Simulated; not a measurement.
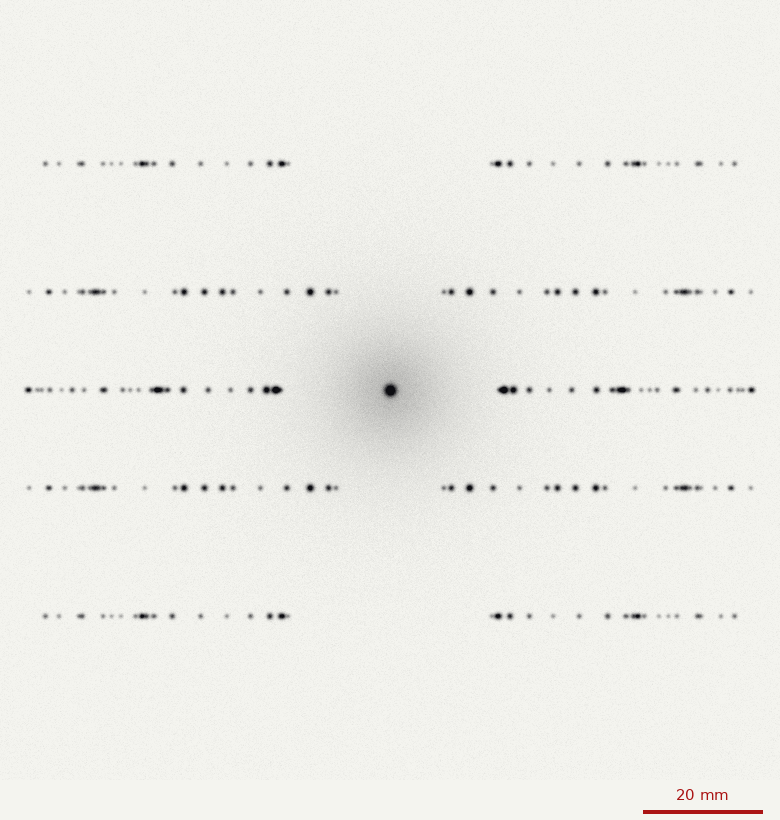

Simulated X-ray rotation photograph: Mo Kα radiation (λ = 0.7107 Å), cylindrical film of radius 57.3 mm unrolled, rotation axis vertical and normal to the beam, kinematic intensities without Lorentz or polarisation factors, the film spanning ±63° about the beam; spots down to d = 0.67 Å.

What lattice repeat along the rotation axis do the layer lines give?

Answer. The first layer line lies 16.5 mm from the equator, so tan ν = 0.289, sin ν = 0.277 and the period is λ/sin ν = 2.56 Å. Further lines follow at 38.2 mm.

The crystal is Cu, space group P6_3/mmc (No. 194), a = 2.561 Å, c = 8.419 Å (hexagonal axes). Structure: coordinates from a relaxation with DFT PBE, scalar-relativistic, plane waves, PAW.

About which axis was it rotated?

Answer. About [100] (or an equivalent direction), whose length in the conventional cell is 2.561 Å.

Timing: the PBE cell relaxation behind this (4 atoms in its input) took 79 s of wall time on one thread (processor not recorded). The program was a development build.
